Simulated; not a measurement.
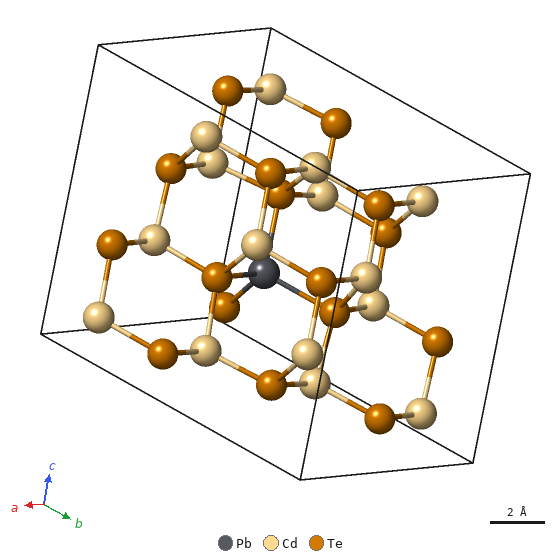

This ball-and-stick model is shown from a general direction. One supercell is framed, with atoms on its boundary repeated. The host is CdTe, in a cell of 32 sites, and the cell is neutral.

Question: How does this supercell depart from the perfect host?

Answer: Lead on a cadmium site (a substitutional impurity). It is bonded to four Te in a tetrahedral arrangement at about 3.1 Å.

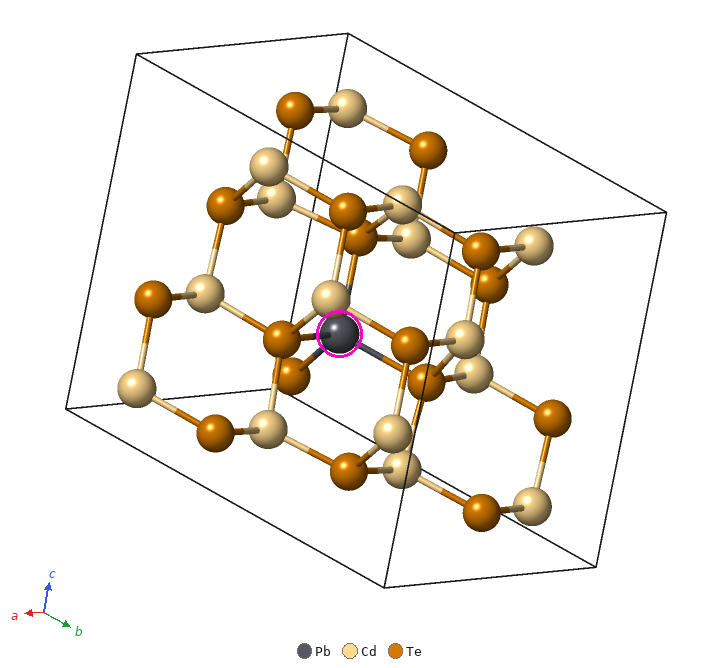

The same cell with a ring at the defect's site.

The atoms were relaxed in the host's cell with the program, DFT PBEsol, scalar-relativistic, plane waves, PAW.

The PBEsol relaxation behind this (32 atoms in its input) took 98 s (wall time) on 8 threads of Arm Neoverse V2, with a peak memory of 3.6 GiB. The machine was shared, so the time is rough. The program was a development build.
